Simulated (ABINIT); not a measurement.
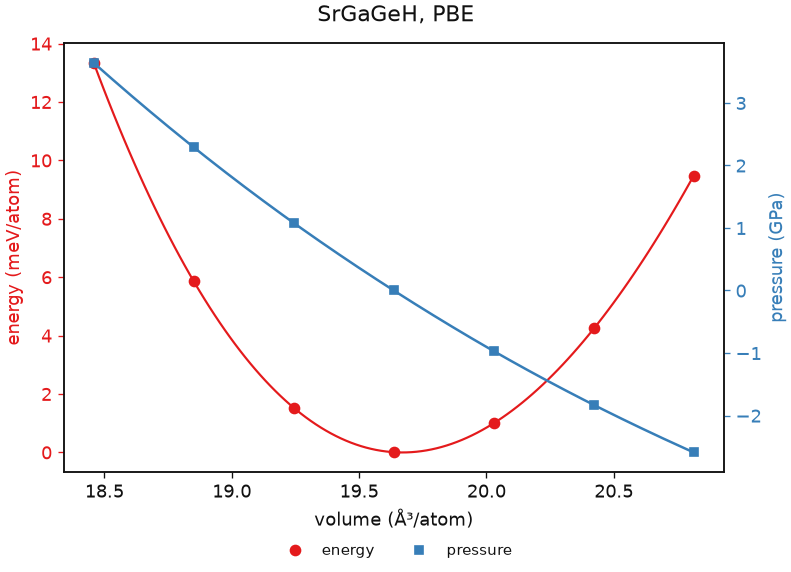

The picture above shows the energy and pressure against volume for SrGaGeH, space group P3m1 (No. 156).

Cell as given: a = 4.250 Å, b = 4.250 Å, c = 5.021 Å, α = 90.00°, β = 90.00°, γ = 120.00°; 4 atoms.

How it was computed, with ABINIT 10.8.3: plane-wave DFT, no spin polarisation; energies at scaled volumes of the given cell, shape and fractions fixed, counted from the fit's minimum, third-order Birch-Murnaghan fit. Level: PBE.

| setting | value |
| --- | --- |
| k mesh | 7×7×6 |
| occupations | Fermi–Dirac |
| smearing width | 0.05 eV |
| potentials | JTH PAW PBE v2.0 |
| wave cutoff | 680.3 eV |
| program settings | ecut fine grid 1278.94 eV |

Question: Give the fitted equation-of-state parameters.

Answer: A third-order Birch–Murnaghan fit gives V0 = 19.67 Å³/atom, B0 = 50.8 GPa and B′ = 4.6.

Question: Read off the course of the pressure.

Answer: It falls from 3.64 GPa at volume 18.46 Å³/atom to −2.59 GPa at 20.81 Å³/atom, and changes sign near 19.64 Å³/atom.

Caveats: pressures at fixed basis lie under the slope of the energies; the atomic fractions, and in a volume scan the shape, are frozen while scaling, which makes layered, chain and framework solids too stiff.

The PBE equation of state behind this (4 atoms in its input) needed 12 min (wall time) on one thread of Intel Xeon Platinum 8488C (Sapphire Rapids). The command was `abinit run.abi > log 2>&1`. The host was shared with other jobs.
